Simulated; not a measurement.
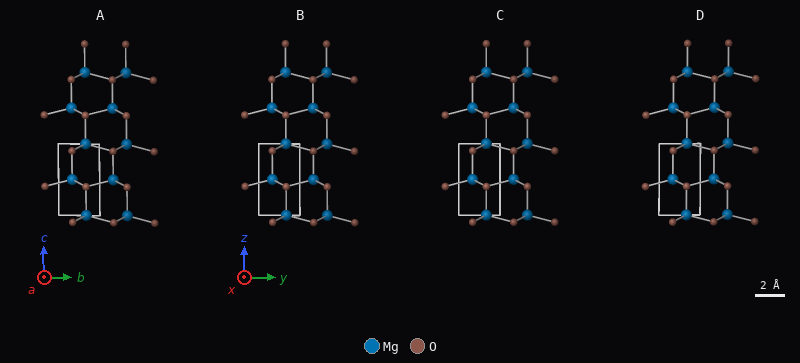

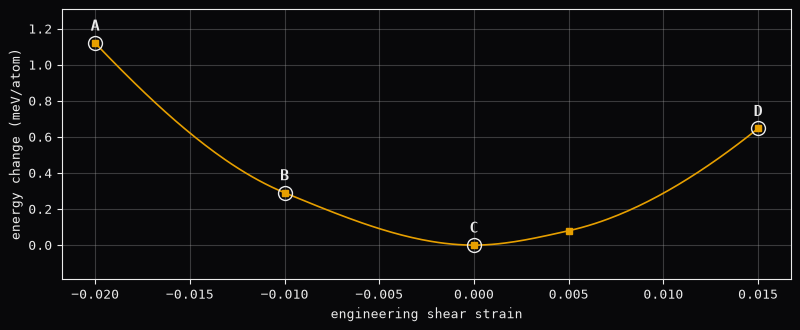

A scan of crystalline MgO (P6_3mc): the cell is strained in shear in the yz plane, with the atoms kept at their fractional coordinates. x, y and z are the Cartesian axes of the input. The lettered frames are marked on the plot. The picture is a ball-and-stick view of the cell of the calculation, repeated 2 × 2 × 2 with one cell outlined, seen along the a axis.

All numbers below come from DFT PBE, scalar-relativistic, plane waves, PAW. (plane-wave cutoff 420 eV; k-point mesh 9 × 9 × 6; occupations gaussian; smearing width 0.05 eV; no spin polarisation). Energies (free energies at the smearing named) are counted from the cell as listed in its source, which wasn't relaxed.

### What does the scan show?

The lowest computed point lies at the strain 0.00 (0.00 meV/atom). At the ends of the scan the energy is 1.12 meV/atom (−0.02) and 0.65 meV/atom (0.015). The unrelaxed reference is under a pressure of 3.3 GPa. The distortion takes the space group from P6_3mc to Cm. At the strain −0.02 the cell of the drawing goes α 90.0° → 91.0°.

Run times: 5 of the runs behind this (PBE single point; inputs of 4 atoms) needed 3.7 to 10 s of wall time each (median 10 s), on one thread (processor not recorded). The program was a development build.
